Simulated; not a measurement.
**Single-point calculation of C**

C (2 atoms in the cell), computed with DFT, PBE, plane waves, PAW, PAW set soft_1, no spin polarisation.

The structure derives from a Materials Project entry.

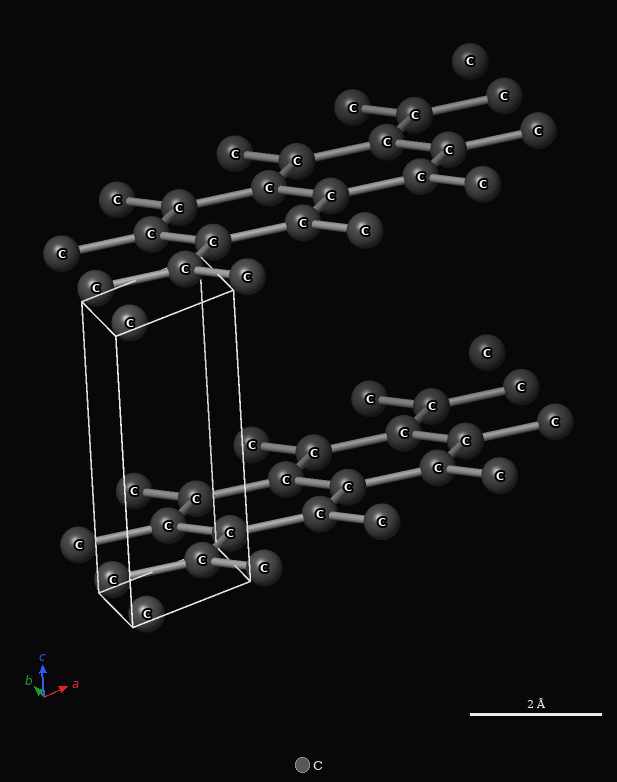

**Figure 1.** The input geometry (ball-and-stick view of the reduced cell, repeated 4 × 3 × 1, seen slightly off an axis). An atom can appear more than once, as a periodic image. Near neighbours in the periodic cell (some may lie outside the picture): C has 3 C at 1.42 Å.

**Results in brief**

| quantity | value |
| --- | --- |
| outcome | converged |
| space group (tolerance 0.01 Å) | R-3m (166) |
| electrons treated | 8 |
| free energy | −501.8826 eV |
| Fermi energy | 4.674 eV |
| gap on the k-point mesh | 0.14 eV |
| pressure | −0.01 GPa |
| largest force (length of the vector) | under 0.001 eV/Å |
| hardware | 2 threads of Arm Neoverse N1, 98 GiB of memory available, shared host |
| wall time | 2.5 s (CPU time 4.5 s) |
| peak memory | 0.3 GiB |

**Remarks**

Settings noted for this run: basis.xc_grid set to 1; basis.ecutwfc removed.

**Input file**
```yaml
crystal:
  lattice:
    - [2.1361629736, -1.2333240166, -0.0089035817]
    - [2.1361629736, 1.2333240166, -0.0089035817]
    - [-1.3998617095, 0.0, 4.2415963106]
  atoms:
    - { symbol: C, position: [0.83334462, 0.83334462, 3.35851e-05] }
    - { symbol: C, position: [0.16665538, 0.16665538, 0.9999664149] }
basis:
  xc_grid: 1
kpoints:
  mp_grid: { grid: [12, 12, 6] }
hamiltonian:
  xc: pbe
  pseudopotentials: { kind: paw, paw: { folder: soft_1 } }
scf:
  occupations: { method: gaussian, width: 0.02 }
output:
  forces: true
  eigenvalues: true
  stress: true
```

Launch command:
```bash
dft run input.yaml --threads 2 --pin off --max-ram 6144MiB --backend cpu --events-out ev --progress --plain --runs-dir out
```

**The program's output**
```
Engine: dft, aarch64-unknown-linux-gnu
Pseudopotentials: kind: paw
Pseudopotential: C, paw, valence charge 4, recommended cutoff 420 eV (normal), [file]
Functional definition: PBE
  parameter kappa = 0.804
  parameter beta = 0.06672455060314922
  exchange = pbe_x(kappa = kappa, mu = beta*pi^2/3)
  correlation = pbe_c(beta = beta)
Crystal: 2 atoms, lattice volume = 22.319 Å³
Basis set: ecut = 420 eV, 429 PW (Γ)
Bands: 8, of which v1, the nominal top of the filled ones, is band 4 counted from 1 (3 counted from 0)
Symmetry: 4 space group operations
Space group: C2/m (ITA 12), of the structure as read, at distance tolerance 2.8e-5 Å
k-points: 242 of 864
Non-local potential: C, projectors of the file, l = 0: 2, l = 1: 2, l = 2: 1
PAW form: soft (Blöchl's): semilocal exchange-correlation on the pseudo side does not see the compensation charge
PAW one-centre angular grid: C, 110 points (default); XC on 64 Gauss nodes
Initial density: superposition of atomic densities (chi_scale 0.1, normalization cell)
Initial wavefunctions: pseudopotential atomic-orbital guess
Functional: x = pbe(κ = 0.804, μ = 0.2195149727645171), c = pbe(β = 0.06672455060314922)
SCF iter   1: F=—  HF=-503.015452 eV  |F-HF|=—  |Δ(HF+E_count)|=         —  Δρ=1.14e-1  dr2=2.62e0  ethr=3.10e-3  ⟨swp⟩=5.0  Hψ=13946  notcnv=0
preconditioner: auto → none  [insulator: Δε(μ)=0.086 eV  Ē_g=18.919 eV  σ=0.020 eV  W_gap=1.00  n_scr=2 (ndim 8)  ℏωp=22.2 eV  f_vac=0.125  D(μ)=0.01/eV (n_scr^D=0)  ε∞_Penn≈2.4]
SCF iter   2: F=—  HF=-501.944750 eV  |F-HF|=—  |Δ(HF+E_count)|=    1.07e0  Δρ=4.07e-2  dr2=2.19e-1  ethr=3.10e-3  ⟨swp⟩=2.3  Hψ=5848  notcnv=0
SCF iter   3: F=—  HF=-501.881684 eV  |F-HF|=—  |Δ(HF+E_count)|=   6.31e-2  Δρ=8.13e-3  dr2=4.69e-3  ethr=2.73e-3  ⟨swp⟩=2.8  Hψ=4558  notcnv=0
SCF iter   4: F=—  HF=-501.882621 eV  |F-HF|=—  |Δ(HF+E_count)|=   9.37e-4  Δρ=2.04e-4  dr2=8.10e-6  ethr=5.86e-5  ⟨swp⟩=2.5  Hψ=3991  notcnv=0
SCF iter   5: F=—  HF=-501.882622 eV  |F-HF|=—  |Δ(HF+E_count)|=   8.58e-7  Δρ=8.16e-5  dr2=5.19e-7  ethr=1.01e-7  ⟨swp⟩=2.2  Hψ=2825  notcnv=0
SCF iter   6: F=-501.882622 eV  HF=-501.882622 eV  |F-HF|=9.46e-10  |Δ(HF+E_count)|=   4.89e-7  Δρ=7.16e-6  dr2=5.88e-9  ethr=1.25e-9  ⟨swp⟩=6.0  Hψ=10720  notcnv=0
SCF 1 converged in 6 iterations: F = -501.882622 eV  dr2 = 5.88e-9
  greatest PAW one-centre occupation: 0.673 electrons in one spin orbital (limit 2), on the C atom at site 1 (counted from 0), in its partial waves of l = 0
```

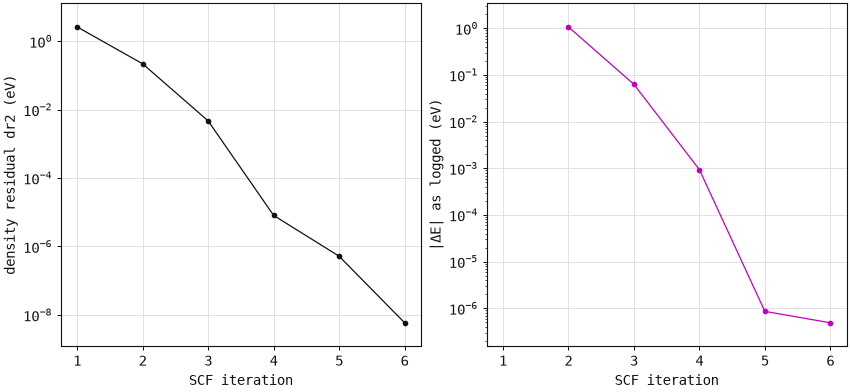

**Figure 2.** Convergence of the self-consistent field: density residual dr2 and size of the energy change against the SCF iteration. The residual falls at every step.

```
SCF converged after 6 iterations
Free energy (F): -501.882622 eV
Harris-Foulkes:  -501.882622 eV  (|F-HF|=9.46e-10)
Internal energy: -501.882622 eV  (E = F + TS)
E sigma→0 (E₀):  -501.882622 eV
Fermi energy:    4.673748 eV
--- Per-component energies (eV) ---
  E_band       = -35.771387
  E_kinetic    = 176.844085
  E_local      = -435.435474  (includes V_loc(G=0)·N_el)
  E_nonlocal   = 46.852737
  E_hartree    = 153.592094
  E_xc         = -93.844416
  E_vxc        = -115.547238  (∫ρ·V_xc dr)
  E_paw        = -200.185628  (= ΣΔE_a)
  E_vpaw       = -15.669208  (= ΣTr[D̂ρ^β])
  E_aug_tail   = 0.000033  (compensation charges beyond the density's cutoff)
  E_ewald      = -149.706053
  E_smearing   = -0.000000  (= −TS)
  E_closure    = 0.000000  (closes the sum)
  Σ components = -501.882622   (vs F -501.882622, Δ=0.00e0)
--- Forces (eV/Å), atoms counted from 1 ---
  atom   1  C     -0.00002064    -0.00000000     0.00017259
  atom   2  C      0.00002064     0.00000000    -0.00017259
  max |Σ_I F_I| component: 3.39e-21 eV/Å
--- Stress (GPa, compression-positive) ---
       -0.007488      -0.000000      -0.001300
       -0.000000      -0.006918      -0.000000
       -0.001300      -0.000000      -0.026474
  P = ⅓ Tr σ = -0.0136 GPa (-0.136 kbar)
--- Band table (eV; the first three rows and the last of 242) ---
  k-point 0: bands = ["-14.8632", "-2.6844", "1.6318", "1.6319", "7.7789", "13.0017", "13.0018", "16.0516"]
  k-point 1: bands = ["-14.8537", "-2.8188", "1.6318", "1.6318", "8.3786", "13.0005", "13.0005", "16.0585"]
  k-point 2: bands = ["-14.8347", "-3.0698", "1.6312", "1.6312", "9.9103", "12.9973", "12.9973", "16.0711"]
  k-point 241: bands = ["-9.6122", "-8.5741", "-1.7541", "2.3890", "6.4586", "12.0674", "15.6697", "15.9950"]
```

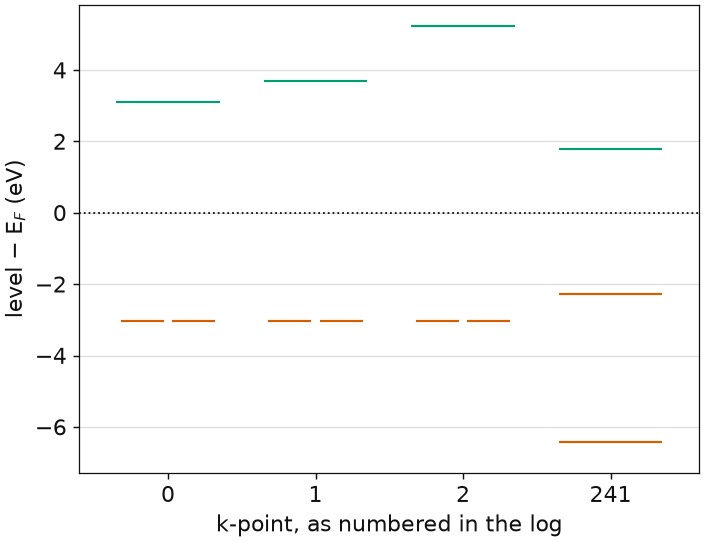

**Figure 3.** Kohn–Sham levels near the Fermi level (dotted) at the few k-points that the log prints; levels within 0.02 eV of each other stand side by side. Among these points the highest filled and lowest empty levels are 4.07 eV apart; the gap on the full mesh, 0.14 eV, has an edge at a point that isn't printed.
